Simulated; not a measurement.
# Single-point calculation, with input and output: CaF2

CaF2 (Fm-3m, 3 atoms in the cell), computed with DFT, PBE, plane waves, PAW, no spin polarisation.

The structure derives from an entry of the Crystallography Open Database.

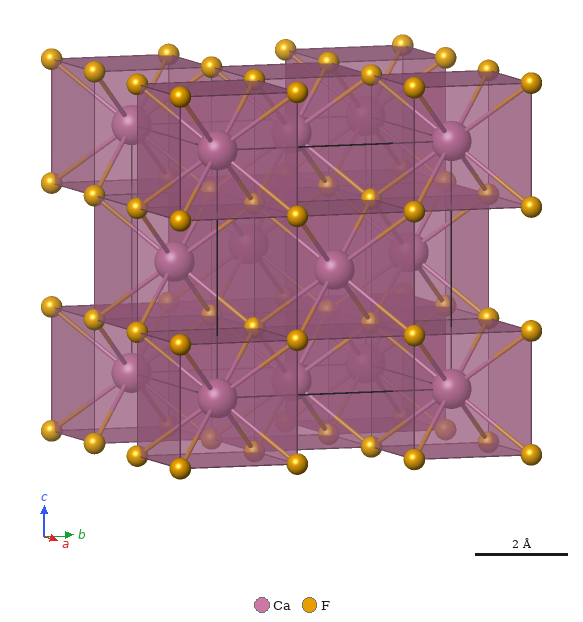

The structure as given in the input (polyhedral view of the cell 4 times as large as that of the calculation, set on its symmetry axes, seen slightly off an axis; polyhedra are completed across the faces of the cell). An atom can appear more than once, as a periodic image.

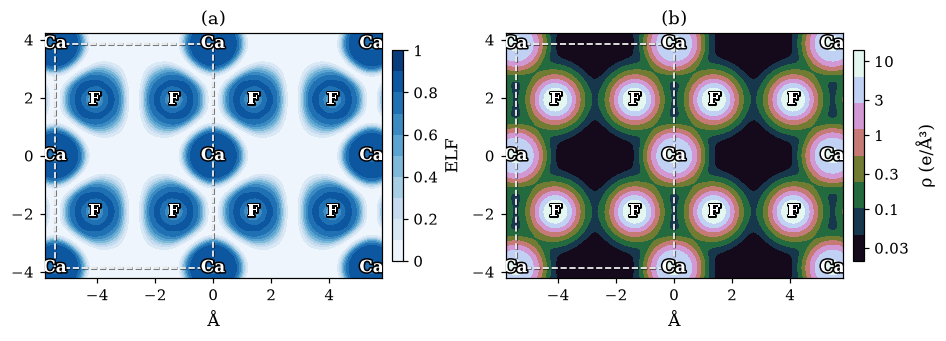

(a) electron localisation function; (b) valence electron density on the (011) plane of the conventional cell. Atoms in the plane: Ca and F. Ca–F (2.37 Å): ρ is about 0.22 e/Å³ halfway; the ELF is about 0.05 at the midpoint (a closed-shell, largely ionic contact). Away from the nuclei the density in this plane falls to 0.006 e/Å³ at its lowest. The strong features right at Ca lie inside the PAW spheres (semicore, d or f shells) and say nothing about bonding. The fields are those of the smooth PAW valence density.

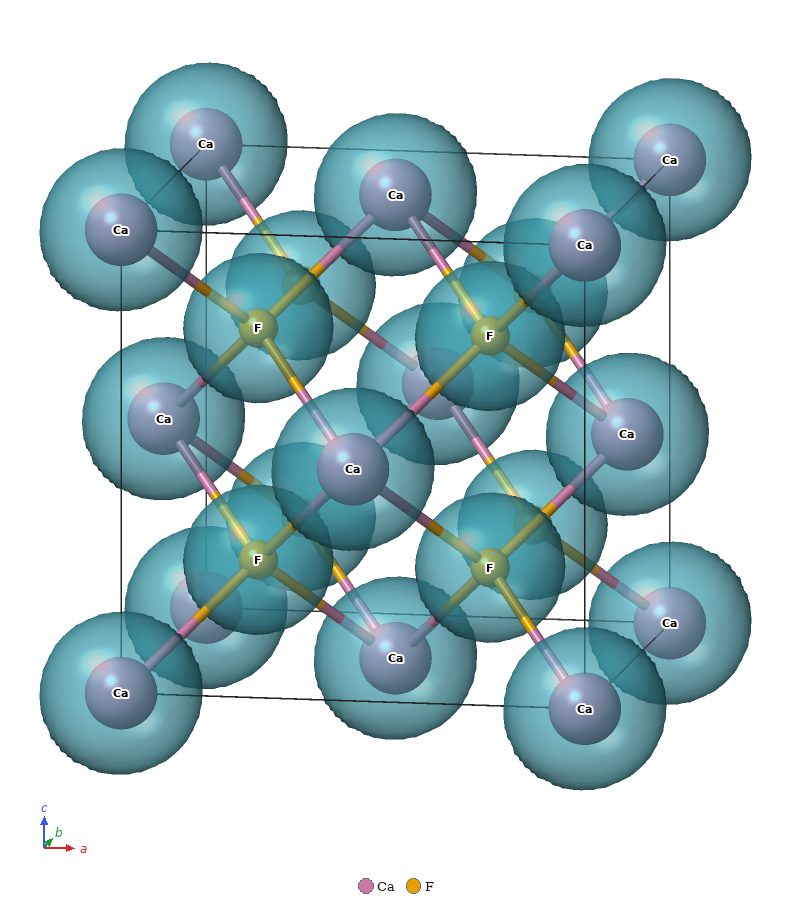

Isosurface of the valence charge density (pseudo) at 0.5 e/Å³ (cyan), seen slightly off an axis. Sticks mark near contacts. The outline is the cell set on symmetry axes. At this value the density breaks into separate islands; it holds about 80 % of the electrons treated as valence (semicore included). It is pinched off along the Ca–F (2.37 Å) contacts. On the grid the lowest density along these lines, outside the cores, is 0.22 e/Å³ (Ca–F, 2.37 Å).

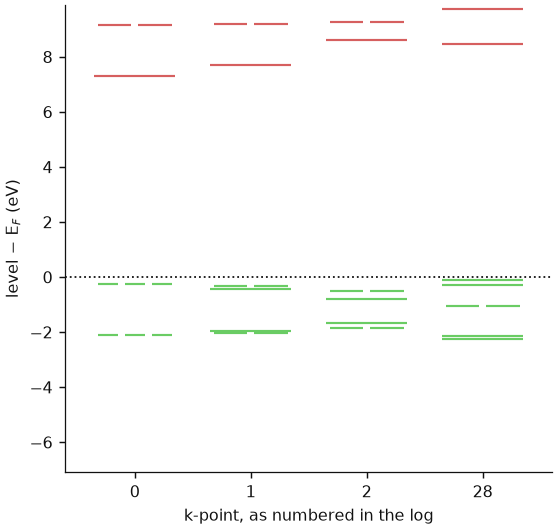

Kohn–Sham levels near the Fermi level (dotted) at the few k-points that the log prints; levels within 0.02 eV of each other stand side by side. Among these points the highest filled and lowest empty levels are 7.39 eV apart; the gap on the full mesh, 7.30 eV, has an edge at a point that isn't printed.

The input that produced these results follows, with the program's output.

**The input**
```yaml
crystal:
  lattice:
    - [0.0, 2.73125, 2.73125]
    - [2.73125, 0.0, 2.73125]
    - [2.73125, 2.73125, 0.0]
  atoms:
    - { symbol: Ca, position: [0.0, 0.0, 0.0] }
    - { symbol: F, position: [0.25, 0.25, 0.25] }
    - { symbol: F, position: [0.75, 0.75, 0.75] }
kpoints:
  mp_grid: { grid: [8, 8, 8] }
  band_path:
    path:
      - [0.0, 0.0, 0.0]
      - [0.5, 0.0, 0.5]
      - [0.625, 0.25, 0.625]
      - [0.375, 0.375, 0.75]
      - [0.0, 0.0, 0.0]
      - [0.5, 0.5, 0.5]
      - [0.5, 0.25, 0.75]
      - [0.5, 0.0, 0.5]
    npoints: 14
scf:
  occupations: { method: tetrahedron }
  eigensolver: { kind: davidson }
hamiltonian:
  xc: pbe
  pseudopotentials: { kind: paw }
output:
  forces: true
  stress: true
  eigenvalues: true
  efg: { contact_densities: true }
  populations: true
  write_density: true
  write_potential: true
  elf: true
  volumetric_format: npy
```

Launch command:
```bash
dft run input.yaml --threads 1 --pin off --max-ram 4096MiB --backend cpu --events-out ev --progress --plain --runs-dir out
```

**Log**
```
Warning: output.forces, output.stress, relax.cell or npt_langevin: where a Kohn–Sham band that disperses or a degenerate level is filled in part under the method tetrahedron, the forces or the stress that this run publishes need not agree with its energy (scf.occupations.method in the input reference, under Limitations); prefer a smearing scheme for the forces or the stress
Engine: dft, aarch64-unknown-linux-gnu
Pseudopotentials: kind: paw
Pseudopotential: Ca, paw, valence charge 10, recommended cutoff 420 eV (normal), Ca.paw
Pseudopotential: F, paw, valence charge 7, recommended cutoff 420 eV (normal), F.paw
Functional definition: PBE
  parameter kappa = 0.804
  parameter beta = 0.06672455060314922
  exchange = pbe_x(kappa = kappa, mu = beta*pi^2/3)
  correlation = pbe_c(beta = beta)
davidson cushion auto → on  (no smearing: the cushion is to keep the highest requested band from converging to the state above it; pin scf.eigensolver.cushion to override)
Crystal: 3 atoms, lattice volume = 40.749 Å³
Basis set: ecut = 420 eV, 821 PW (Γ), exchange–correlation on 54×54×54 points (8 copies of the dense FFT grid, shifted against one another)
Bands: 16, of which v1, the nominal top of the filled ones, is band 12 counted from 1 (11 counted from 0)
Symmetry: 48 space group operations
Space group: Fm-3m (ITA 225), of the structure as read, at distance tolerance 3.4e-5 Å
k-points: 29 of 512
Non-local potential: Ca, projectors of the file, l = 0: 3, l = 1: 2, l = 2: 2
Non-local potential: F, projectors of the file, l = 0: 2, l = 1: 2, l = 2: 1
PAW form: soft (Blöchl's): semilocal exchange-correlation on the pseudo side does not see the compensation charge
PAW one-centre angular grid: Ca, 110 points (default); XC on 64 Gauss nodes
PAW one-centre angular grid: F, 110 points (default); XC on 64 Gauss nodes
Initial density: superposition of atomic densities (neutral atoms: chi_scale 0, normalization atom), corrected by the library's trained network
Initial wavefunctions: pseudopotential atomic-orbital guess
Functional: x = pbe(κ = 0.804, μ = 0.2195149727645171), c = pbe(β = 0.06672455060314922)
SCF iter   1: F=—  HF=-3439.803313 eV  |F-HF|=—  |Δ(HF+E_count)|=         —  Δρ=4.71e-4  dr2=1.28e-5  ethr=1.77e-3  ⟨swp⟩=8.5  Hψ=2460  notcnv=0
preconditioner: auto → none  [insulator: Δε(μ)=7.305 eV  Ē_g=18.424 eV  n_scr=14 (ndim 8)  ℏωp=27.3 eV  f_vac=0.118  ε∞_Penn≈3.2]
SCF iter   2: F=—  HF=-3439.803530 eV  |F-HF|=—  |Δ(HF+E_count)|=   2.17e-4  Δρ=2.28e-4  dr2=4.56e-6  ethr=5.35e-8  ⟨swp⟩=6.1  Hψ=2209  notcnv=0  defer=17
SCF iter   3: F=—  HF=-3439.803598 eV  |F-HF|=—  |Δ(HF+E_count)|=   6.78e-5  Δρ=1.23e-4  dr2=1.17e-6  ethr=1.90e-8  ⟨swp⟩=4.0  Hψ=1409  notcnv=0
iter 4 solved again at ethr=1.01e-10 eV; its pass at ethr=4.89e-9 eV (dr2=2.42e-8 eV) is discarded
SCF iter   4: F=-3439.803620 eV  HF=-3439.803620 eV  |F-HF|=9.24e-8  |Δ(HF+E_count)|=   2.19e-5  Δρ=1.07e-5  dr2=2.31e-8  ethr=1.01e-10  ⟨swp⟩=3.2  Hψ=2656  notcnv=0
SCF 1 converged in 4 iterations: F = -3439.803620 eV  dr2 = 2.31e-8
  Residual-converged pass: ⟨swp⟩=5.0  Hψ=1902  notcnv=0  max |occ|·‖R‖ = 8.1e-9 eV (tolerance 1.0e-8 eV)  dr2=2.31e-8  dr2_onsite=1.45e-9  max |Δocc| = 0.0e0
  greatest PAW one-centre occupation: 0.995 electrons in one spin orbital (limit 2), on the Ca atom at site 0 (counted from 0), in its partial waves of l = 0
NSCF: frozen V_eff on 99 k-points
SCF converged after 4 iterations
Stability not checked: this state was not tested for a lower state beside it, because cold or Methfessel-Paxton smearing, or corrected tetrahedra, fill the levels in a way that the test cannot read (fill_not_monotonic; see scf.lower_state_search)
Free energy (F): -3439.803620 eV
Harris-Foulkes:  -3439.803620 eV  (|F-HF|=9.24e-8)
Internal energy: -3439.803620 eV  (E = F + TS)
E sigma→0 (E₀):  -3439.803620 eV
Fermi energy:    3.323752 eV
--- Per-component energies (eV) ---
  E_band       = -186.541341
  E_kinetic    = 694.008397
  E_local      = -1788.935182  (includes V_loc(G=0)·N_el)
  E_nonlocal   = 210.140285
  E_hartree    = 636.870353
  E_xc         = -299.057083
  E_vxc        = -378.623835  (∫ρ·V_xc dr)
  E_paw        = -1259.593644  (= ΣΔE_a)
  E_vpaw       = -196.871826  (= ΣTr[D̂ρ^β])
  E_aug_tail   = 0.004107  (compensation charges beyond the density's cutoff)
  E_ewald      = -1633.240853
  E_smearing   = -0.000000  (= −TS)
  E_closure    = 0.000000  (closes the sum)
  Σ components = -3439.803620   (vs F -3439.803620, Δ=0.00e0)
--- Forces (eV/Å), atoms counted from 1 ---
  atom   1  Ca    -0.00000000     0.00000000     0.00000000
  atom   2  F     -0.00000000     0.00000000     0.00000000
  atom   3  F     -0.00000000     0.00000000    -0.00000000
  max |Σ_I F_I| component: 9.25e-18 eV/Å
--- Stress (GPa, compression-positive) ---
        2.180419      -0.000000       0.000000
        0.000000       2.180419      -0.000000
       -0.000000      -0.000000       2.180419
  P = ⅓ Tr σ = 2.1804 GPa (21.804 kbar)
--- PAW observables at the nuclei: V_zz in 10²¹ V/m², potentials from the cell's mean, atoms counted from 1 ---
  atom   1  Ca V_zz =    -0.000000   η = 0.0000   by run symmetry: forbidden
            electrostatic potential = -2214.041629 V   contact ρ = 41252.412852 e/Å³
  atom   2  F  V_zz =    -0.000000   η = 0.0000   by run symmetry: forbidden
            electrostatic potential = -737.827154 V   contact ρ = 3126.484718 e/Å³
  atom   3  F  V_zz =    -0.000000   η = 0.0000   by run symmetry: forbidden
            electrostatic potential = -737.827154 V   contact ρ = 3126.484718 e/Å³
--- Band table (eV; the first three rows and the last of 29) ---
  k-point 0: bands = ["-32.7097", "-16.6023", "-15.8348", "-13.6481", "-13.6481", "-13.6481", "1.2210", "1.2210", "1.2210", "3.0692", "3.0692", "3.0692", "10.6232", "12.4937", "12.4937", "14.5466"]
  k-point 1: bands = ["-32.7049", "-16.6422", "-15.8741", "-13.6542", "-13.6542", "-13.5797", "1.2914", "1.2914", "1.3480", "2.8887", "2.9974", "2.9974", "11.0223", "12.5261", "12.5261", "14.3982"]
  k-point 2: bands = ["-32.6932", "-16.7095", "-16.0011", "-13.6689", "-13.6689", "-13.4077", "1.4754", "1.4754", "1.6477", "2.5114", "2.8157", "2.8157", "11.9246", "12.6032", "12.6032", "14.1630"]
  k-point 28: bands = ["-32.6658", "-16.5874", "-16.5874", "-13.7538", "-13.3138", "-13.3138", "1.0748", "1.1982", "2.2840", "2.2840", "3.0467", "3.2337", "11.7723", "13.0706", "13.2578", "13.2578"]
--- Löwdin populations: 3 sites ---
  site symbol       q [e]
     0     Ca      8.2591
     1      F      7.7679
     2      F      7.7679
  spilling = 0.008543 (of n_electrons = 24.000000)
```

**File populations.tsv**
```
# site	symbol	l	j	q
# orbitals = lowdin
# n_electrons = 24.000000
# spilling = 0.008543
0	Ca	0_3S	-	1.989310
0	Ca	0_4S	-	0.277682
0	Ca	1_3P	-	5.992069
1	F	0_2S	-	1.934308
1	F	1_2P	-	5.833641
2	F	0_2S	-	1.934308
2	F	1_2P	-	5.833641
```

**File v_z.tsv**
```
# z_ang	v_es[eV]	v_tot[eV]
# format = dft-planar-average/11
# xc	pbe
# density_cutoff_ev	1680
# datasets	Ca=:simpson_from_first_knot:soft	F=:simpson_from_first_knot:soft
# lattice	0.000000000	2.731250000	2.731250000
# lattice	2.731250000	0.000000000	2.731250000
# lattice	2.731250000	2.731250000	0.000000000
# sites	3
# site	20	0.000000000	0.000000000	0.000000000
# site	9	1.365625000	1.365625000	1.365625000
# site	9	4.096875000	4.096875000	4.096875000
0.000000	-8.823733e-1	-1.234281e1
0.143058	-8.963689e-1	-1.234975e1
0.286116	-9.519650e-1	-1.236843e1
0.429175	-8.191070e-1	-1.210571e1
0.572233	-3.431729e-1	-1.138105e1
0.715291	4.226693e-1	-1.024197e1
0.858349	1.434194e0	-8.730641e0
1.001407	2.574148e0	-7.030443e0
1.144465	3.782156e0	-5.169922e0
1.287524	5.082502e0	-3.210229e0
1.430582	6.472788e0	-1.377696e0
1.573640	7.863302e0	3.678159e-1
1.716698	9.092916e0	1.920743e0
1.859756	9.779288e0	2.712030e0
2.002814	9.779288e0	2.712030e0
2.145873	9.092916e0	1.920743e0
2.288931	7.863302e0	3.678159e-1
2.431989	6.472788e0	-1.377696e0
2.575047	5.082502e0	-3.210229e0
2.718105	3.782156e0	-5.169922e0
2.861164	2.574148e0	-7.030443e0
3.004222	1.434194e0	-8.730641e0
3.147280	4.226693e-1	-1.024197e1
3.290338	-3.431729e-1	-1.138105e1
3.433396	-8.191070e-1	-1.210571e1
3.576454	-9.519650e-1	-1.236843e1
3.719513	-8.963689e-1	-1.234975e1
```

**Results in brief**

- outcome: converged
- space group (tolerance 0.01 Å): Fm-3m (225)
- electrons treated: 24
- free energy: −3439.8036 eV
- Fermi energy: 3.324 eV
- gap on the k-point mesh: 7.30 eV
- pressure: 2.18 GPa
- largest force (length of the vector): under 0.001 eV/Å
- hardware: 1 thread of Arm Neoverse V2, 24 GiB of memory available, shared host
- wall time: 3 s
- peak memory: 0.31 GiB

**Notes**

Settings chosen away from the usual ones: scf.eigensolver.kind = "davidson", scf.occupations.width = null, scf.occupations.method = "tetrahedron".
